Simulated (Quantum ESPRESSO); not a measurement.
# Run report: InAs, band-structure run (part 1 of 2)

The run: band-structure run of InAs (F-43m, 2 atoms in the cell). Method and program: Kohn-Sham DFT of a periodic cell, PBE, spin-orbit coupling, PseudoDojo 0.4 FR PBE standard, no spin polarisation (Quantum ESPRESSO 7.5).

The structure derives from an entry of the Crystallography Open Database.

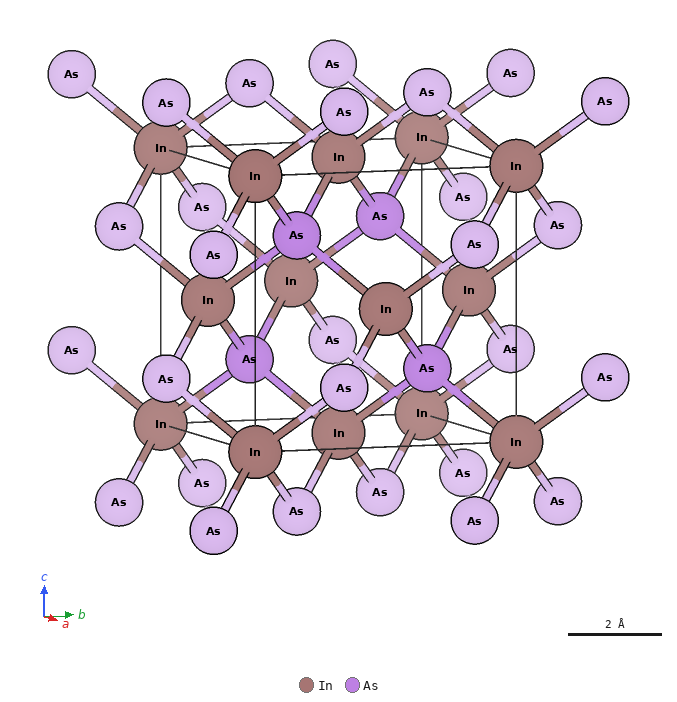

The input geometry (ball-and-stick view of the cell 4 times as large as that of the calculation, set on its symmetry axes, seen slightly off an axis; neighbours outside the cell are drawn fainter). An atom can appear more than once, as a periodic image. Near neighbours in the periodic cell (some may lie outside the picture): In has 4 As at 2.61 Å; As has 4 In at 2.61 Å.

Input file
```
&CONTROL
  calculation = 'scf'
  prefix = 'pwscf'
  outdir = './tmp'
  pseudo_dir = './pseudo'
  tprnfor = .true.
  tstress = .true.
  disk_io = 'low'
/
&SYSTEM
  ibrav = 0
  nat = 2
  ntyp = 2
  ecutwfc = 84
  nbnd = 42
  occupations = 'smearing'
  smearing = 'fd'
  degauss = 0.00367493
  noncolin = .true.
  lspinorb = .true.
/
&ELECTRONS
  conv_thr = 4d-10
  electron_maxstep = 120
  mixing_beta = 0.5
/
ATOMIC_SPECIES
In   114.8180 In.upf
As    74.9216 As.upf
CELL_PARAMETERS angstrom
   0.0000000000    3.0180000000    3.0180000000
   3.0180000000    0.0000000000    3.0180000000
   3.0180000000    3.0180000000    0.0000000000
ATOMIC_POSITIONS angstrom
In     0.0000000000    0.0000000000    0.0000000000
As     4.5270000000    4.5270000000    4.5270000000
K_POINTS automatic
8 8 8 0 0 0
```

File bands.in
```
&CONTROL
  calculation = 'bands'
  prefix = 'pwscf'
  outdir = './tmp'
  pseudo_dir = './pseudo'
  disk_io = 'low'
  verbosity = 'high'
/
&SYSTEM
  ibrav = 0
  nat = 2
  ntyp = 2
  ecutwfc = 84
  nbnd = 42
  occupations = 'smearing'
  smearing = 'fd'
  degauss = 0.00367493
  noncolin = .true.
  lspinorb = .true.
/
&ELECTRONS
  conv_thr = 1d-08
  electron_maxstep = 120
  mixing_beta = 0.5
  diago_full_acc = .true.
  startingwfc = 'random'
/
ATOMIC_SPECIES
In   114.8180 In.upf
As    74.9216 As.upf
CELL_PARAMETERS angstrom
   0.0000000000    3.0180000000    3.0180000000
   3.0180000000    0.0000000000    3.0180000000
   3.0180000000    3.0180000000    0.0000000000
ATOMIC_POSITIONS angstrom
In     0.0000000000    0.0000000000    0.0000000000
As     4.5270000000    4.5270000000    4.5270000000
K_POINTS crystal
60
 0.0000000000  0.0000000000  0.0000000000 1
 0.0625000000  0.0000000000  0.0625000000 1
 0.1250000000  0.0000000000  0.1250000000 1
 0.1875000000  0.0000000000  0.1875000000 1
 0.2500000000  0.0000000000  0.2500000000 1
 0.3125000000  0.0000000000  0.3125000000 1
 0.3750000000  0.0000000000  0.3750000000 1
 0.4375000000  0.0000000000  0.4375000000 1
 0.5000000000  0.0000000000  0.5000000000 1
 0.5000000000  0.0625000000  0.5625000000 1
 0.5000000000  0.1250000000  0.6250000000 1
 0.5000000000  0.1875000000  0.6875000000 1
 0.5000000000  0.2500000000  0.7500000000 1
 0.4375000000  0.3125000000  0.7500000000 1
 0.3750000000  0.3750000000  0.7500000000 1
 0.3375000000  0.3375000000  0.6750000000 1
 0.3000000000  0.3000000000  0.6000000000 1
 0.2625000000  0.2625000000  0.5250000000 1
 0.2250000000  0.2250000000  0.4500000000 1
 0.1875000000  0.1875000000  0.3750000000 1
 0.1500000000  0.1500000000  0.3000000000 1
 0.1125000000  0.1125000000  0.2250000000 1
 0.0750000000  0.0750000000  0.1500000000 1
 0.0375000000  0.0375000000  0.0750000000 1
 0.0000000000  0.0000000000  0.0000000000 1
 0.0625000000  0.0625000000  0.0625000000 1
 0.1250000000  0.1250000000  0.1250000000 1
 0.1875000000  0.1875000000  0.1875000000 1
 0.2500000000  0.2500000000  0.2500000000 1
 0.3125000000  0.3125000000  0.3125000000 1
 0.3750000000  0.3750000000  0.3750000000 1
 0.4375000000  0.4375000000  0.4375000000 1
 0.5000000000  0.5000000000  0.5000000000 1
 0.5250000000  0.4500000000  0.5250000000 1
 0.5500000000  0.4000000000  0.5500000000 1
 0.5750000000  0.3500000000  0.5750000000 1
 0.6000000000  0.3000000000  0.6000000000 1
 0.6250000000  0.2500000000  0.6250000000 1
 0.5833333333  0.2500000000  0.6666666667 1
 0.5416666667  0.2500000000  0.7083333333 1
 0.5000000000  0.2500000000  0.7500000000 1
 0.5000000000  0.2857142857  0.7142857143 1
 0.5000000000  0.3214285714  0.6785714286 1
 0.5000000000  0.3571428571  0.6428571429 1
 0.5000000000  0.3928571429  0.6071428571 1
 0.5000000000  0.4285714286  0.5714285714 1
 0.5000000000  0.4642857143  0.5357142857 1
 0.5000000000  0.5000000000  0.5000000000 1
 0.4821428571  0.4821428571  0.5357142857 1
 0.4642857143  0.4642857143  0.5714285714 1
 0.4464285714  0.4464285714  0.6071428571 1
 0.4285714286  0.4285714286  0.6428571429 1
 0.4107142857  0.4107142857  0.6785714286 1
 0.3928571429  0.3928571429  0.7142857143 1
 0.3750000000  0.3750000000  0.7500000000 1
 0.6250000000  0.2500000000  0.6250000000 1
 0.5937500000  0.1875000000  0.5937500000 1
 0.5625000000  0.1250000000  0.5625000000 1
 0.5312500000  0.0625000000  0.5312500000 1
 0.5000000000  0.0000000000  0.5000000000 1
```

Machine: 1 thread of AMD EPYC (Zen 4), 24 GiB of memory available, shared host.

Command:
```bash
OMP_NUM_THREADS=1 pw.x -in pw.in > pw.out
OMP_NUM_THREADS=1 pw.x -in bands.in > bands.out
```

Output
```
This program is part of the open-source Quantum ESPRESSO suite
     for quantum simulation of materials; please cite
         "P. Giannozzi et al., J. Phys.:Condens. Matter 21 395502 (2009);
         "P. Giannozzi et al., J. Phys.:Condens. Matter 29 465901 (2017);
         "P. Giannozzi et al., J. Chem. Phys. 152 154105 (2020);
          URL
     in publications or presentations arising from this work. More details at

     Message from routine setup:
     using ibrav=0 with symmetry is DISCOURAGED, use correct ibrav instead

     G-vector sticks info
     --------------------
     sticks:   dense  smooth     PW     G-vecs:    dense   smooth      PW
     Sum        1507    1507    433                38709    38709    5985

     Using Slab Decomposition

     bravais-lattice index     =            0
     lattice parameter (alat)  =       8.0655  a.u.
     unit-cell volume          =     371.0089 (a.u.)^3
     number of atoms/cell      =            2
     number of atomic types    =            2
     number of electrons       =        28.00
     number of Kohn-Sham states=           42
     kinetic-energy cutoff     =      84.0000  Ry
     charge density cutoff     =     336.0000  Ry
     scf convergence threshold =      4.0E-10
     mixing beta               =       0.5000
     number of iterations used =            8  plain     mixing
     Exchange-correlation= PBE
                           (   1   4   3   4   0   0   0)
     Non magnetic calculation with spin-orbit

     celldm(1)=   8.065534  celldm(2)=   0.000000  celldm(3)=   0.000000
     celldm(4)=   0.000000  celldm(5)=   0.000000  celldm(6)=   0.000000

     crystal axes: (cart. coord. in units of alat)
               a(1) = (   0.000000   0.707107   0.707107 )
               a(2) = (   0.707107   0.000000   0.707107 )
               a(3) = (   0.707107   0.707107   0.000000 )

     reciprocal axes: (cart. coord. in units 2 pi/alat)
               b(1) = ( -0.707107  0.707107  0.707107 )
               b(2) = (  0.707107 -0.707107  0.707107 )
               b(3) = (  0.707107  0.707107 -0.707107 )

     PseudoPot. # 1 for In read from file:
     In.upf
     Pseudo is Norm-conserving + core correction, Zval = 13.0
     Generated using ONCVPSP code by D. R. Hamann
     Using radial grid of 1986 points, 10 beta functions with:
                l(1) =   0
                l(2) =   0
                l(3) =   1
                l(4) =   1
                l(5) =   1
                l(6) =   1
                l(7) =   2
                l(8) =   2
                l(9) =   2
               l(10) =   2

     PseudoPot. # 2 for As read from file:
     As.upf
     Pseudo is Norm-conserving + core correction, Zval = 15.0
     Generated using ONCVPSP code by D. R. Hamann
     Using radial grid of 1358 points, 10 beta functions with:
                l(1) =   0
                l(2) =   0
                l(3) =   1
                l(4) =   1
                l(5) =   1
                l(6) =   1
                l(7) =   2
                l(8) =   2
                l(9) =   2
               l(10) =   2

     atomic species   valence    mass     pseudopotential
     In               13.00   114.81800     In( 1.00)
     As               15.00    74.92160     As( 1.00)

     24 Sym. Ops. (no inversion) found

   Cartesian axes

     site n.     atom                  positions (alat units)
         1        In     tau(   1) = (   0.0000000   0.0000000   0.0000000  )
         2        As     tau(   2) = (   1.0606602   1.0606602   1.0606602  )

     number of k points=    29  Fermi-Dirac smearing, width (Ry)=  0.0037
                       cart. coord. in units 2pi/alat
        k(    1) = (   0.0000000   0.0000000   0.0000000), wk =   0.0019531
        k(    2) = (   0.0883883   0.0883883  -0.0883883), wk =   0.0156250
        k(    3) = (   0.1767767   0.1767767  -0.1767767), wk =   0.0156250
        k(    4) = (   0.2651650   0.2651650  -0.2651650), wk =   0.0156250
        k(    5) = (  -0.3535534  -0.3535534   0.3535534), wk =   0.0078125
        k(    6) = (   0.1767767   0.0000000   0.0000000), wk =   0.0117188
        k(    7) = (   0.2651650   0.0883883  -0.0883883), wk =   0.0468750
        k(    8) = (   0.3535534   0.1767767  -0.1767767), wk =   0.0468750
        k(    9) = (  -0.2651650  -0.4419417   0.4419417), wk =   0.0468750
        k(   10) = (  -0.1767767  -0.3535534   0.3535534), wk =   0.0468750
        k(   11) = (  -0.0883883  -0.2651650   0.2651650), wk =   0.0468750
        k(   12) = (   0.0000000  -0.1767767   0.1767767), wk =   0.0234375
        k(   13) = (   0.3535534   0.0000000   0.0000000), wk =   0.0117188
        k(   14) = (   0.4419417   0.0883883  -0.0883883), wk =   0.0468750
        k(   15) = (  -0.1767767  -0.5303301   0.5303301), wk =   0.0468750
        k(   16) = (  -0.0883883  -0.4419417   0.4419417), wk =   0.0468750
        k(   17) = (   0.0000000  -0.3535534   0.3535534), wk =   0.0234375
        k(   18) = (   0.5303301  -0.0000000   0.0000000), wk =   0.0117188
        k(   19) = (  -0.0883883  -0.6187184   0.6187184), wk =   0.0468750
        k(   20) = (   0.0000000  -0.5303301   0.5303301), wk =   0.0234375
        k(   21) = (  -0.7071068   0.0000000   0.0000000), wk =   0.0058594
        k(   22) = (   0.3535534   0.1767767   0.0000000), wk =   0.0468750
        k(   23) = (  -0.2651650  -0.4419417   0.6187184), wk =   0.0937500
        k(   24) = (  -0.1767767  -0.3535534   0.5303301), wk =   0.0468750
        k(   25) = (  -0.1767767  -0.5303301   0.7071068), wk =   0.0468750
        k(   26) = (  -0.0883883  -0.4419417   0.6187184), wk =   0.0937500
        k(   27) = (   0.0000000  -0.3535534   0.5303301), wk =   0.0468750
        k(   28) = (  -0.7071068   0.1767767  -0.0000000), wk =   0.0234375
        k(   29) = (  -0.7071068   0.3535534   0.0000000), wk =   0.0117188

     Dense  grid:    38709 G-vectors     FFT dimensions: (  48,  48,  48)

     Initial potential from superposition of free atoms

     starting charge      27.9958, renormalised to      28.0000
     Starting wfcs are   36 randomized atomic wfcs +    6 random wfcs

     Self-consistent Calculation

     iteration #  1     ecut=    84.00 Ry     beta= 0.50
     Davidson diagonalization with overlap
     ethr =  1.00E-02,  avg # of iterations =  6.0

     Threshold (ethr) on eigenvalues was too large:
     Diagonalizing with lowered threshold

     Davidson diagonalization with overlap
     ethr =  2.53E-04,  avg # of iterations =  2.2

     total energy              =    -344.94386989 Ry
     estimated scf accuracy    <       0.06966183 Ry

     iteration #  2     ecut=    84.00 Ry     beta= 0.50
     Davidson diagonalization with overlap
     ethr =  2.49E-04,  avg # of iterations =  2.4

     total energy              =    -344.95674880 Ry
     estimated scf accuracy    <       0.00508064 Ry

     iteration #  3     ecut=    84.00 Ry     beta= 0.50
     Davidson diagonalization with overlap
     ethr =  1.81E-05,  avg # of iterations =  5.9

     total energy              =    -344.95713151 Ry
     estimated scf accuracy    <       0.00102205 Ry

     iteration #  4     ecut=    84.00 Ry     beta= 0.50
     Davidson diagonalization with overlap
     c_bands:  1 eigenvalues not converged
     ethr =  3.65E-06,  avg # of iterations =  3.5

     total energy              =    -344.95719067 Ry
     estimated scf accuracy    <       0.00002202 Ry

     iteration #  5     ecut=    84.00 Ry     beta= 0.50
     Davidson diagonalization with overlap
     ethr =  7.87E-08,  avg # of iterations =  3.9

     total energy              =    -344.95719905 Ry
     estimated scf accuracy    <       0.00000248 Ry

     iteration #  6     ecut=    84.00 Ry     beta= 0.50
     Davidson diagonalization with overlap
     ethr =  8.84E-09,  avg # of iterations =  2.3

     total energy              =    -344.95719964 Ry
     estimated scf accuracy    <       0.00000008 Ry

     iteration #  7     ecut=    84.00 Ry     beta= 0.50
     Davidson diagonalization with overlap
     ethr =  2.79E-10,  avg # of iterations =  3.6

     total energy              =    -344.95719967 Ry
     estimated scf accuracy    <          5.7E-09 Ry

     iteration #  8     ecut=    84.00 Ry     beta= 0.50
     Davidson diagonalization with overlap
     ethr =  2.02E-11,  avg # of iterations =  3.0

     total energy              =    -344.95719967 Ry
     estimated scf accuracy    <          6.7E-10 Ry

     iteration #  9     ecut=    84.00 Ry     beta= 0.50
     Davidson diagonalization with overlap
     ethr =  2.40E-12,  avg # of iterations =  3.3

     End of self-consistent calculation

          k = 0.0000 0.0000 0.0000 (  4909 PWs)   bands (ev):

   -27.2894 -27.2894 -27.2894 -27.2894 -26.5655 -26.5655 -26.5603 -26.5603
   -26.5603 -26.5603  -6.7191  -6.7191  -6.7191  -6.7191  -5.9260  -5.9260
    -5.8395  -5.8395  -5.8395  -5.8395  -3.7213  -3.7213   7.9419   7.9419
     8.0120   8.0120   8.2909   8.2909   8.2909   8.2909  11.7785  11.7785
    12.2477  12.2477  12.2477  12.2477  15.7286  15.7286  17.9210  17.9210
    17.9210  17.9212

          k = 0.0884 0.0884-0.0884 (  4834 PWs)   bands (ev):

   -27.2894 -27.2894 -27.2894 -27.2894 -26.5655 -26.5655 -26.5603 -26.5603
   -26.5602 -26.5602  -6.7229  -6.7229  -6.7214  -6.7143  -5.9298  -5.9298
    -5.8473  -5.8473  -5.8391  -5.8305  -3.5581  -3.5581   6.2902   6.2902
     7.8601   7.8601   8.0942   8.1040   9.3011   9.3011  12.0873  12.0873
    12.3902  12.3902  12.5273  12.5277  16.5622  16.5622  17.0133  17.0305
    17.0305  17.0502

          k = 0.1768 0.1768-0.1768 (  4816 PWs)   bands (ev):

   -27.2894 -27.2893 -27.2893 -27.2893 -26.5654 -26.5654 -26.5603 -26.5603
   -26.5601 -26.5600  -6.7330  -6.7330  -6.7199  -6.7099  -5.9381  -5.9381
    -5.8622  -5.8622  -5.8290  -5.8169  -3.1119  -3.1119   4.4690   4.4690
     7.4749   7.4749   7.7151   7.7271   9.4373   9.4373  12.6678  12.6678
    12.9431  12.9461  13.3795  13.3795  16.5869  16.5869  16.7755  16.7755
    16.7829  16.8212

          k = 0.2652 0.2652-0.2652 (  4816 PWs)   bands (ev):
```

The PBE band structure with spin-orbit coupling behind this (2 atoms in its input) took 7.3 min of wall time on one thread of AMD EPYC 9B14 (Zen 4). The machine was shared with other jobs.
